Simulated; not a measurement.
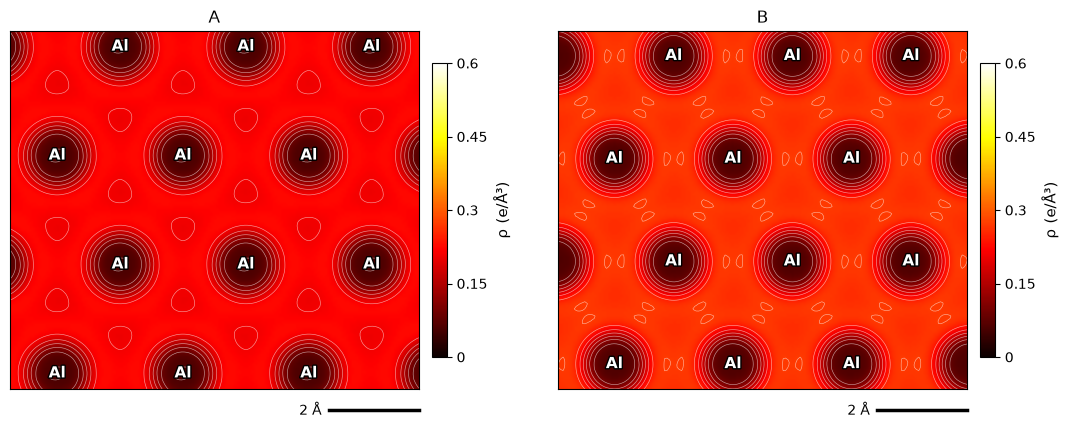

Al. The valence charge density (pseudo) of two cells that differ in size, on the (010) plane of each (indices in the axes of the calculation cell), at one length scale and on one colour scale: A has 15.4 Å³ an atom and B 12.9.

Theory: DFT r2SCAN, scalar-relativistic, plane waves, PAW.

In a PAW calculation such maps are meaningful between the atoms, not at the nuclei.

**What does the compression do to the bonding and the properties?**

From the larger cell to the smaller, Al–Al goes from 2.79 to 2.63 Å, and the density at its midpoint from 0.22 to 0.27 e/Å³; the pressure goes from 3.0 to 30 GPa.

Run times: of two timed runs behind this, the shorter took 8.7 s of wall time and the longer 9.9 s, on one thread of Intel Xeon Platinum 8375C (Ice Lake). The hosts were shared, so the times are rough. The program was a development build.
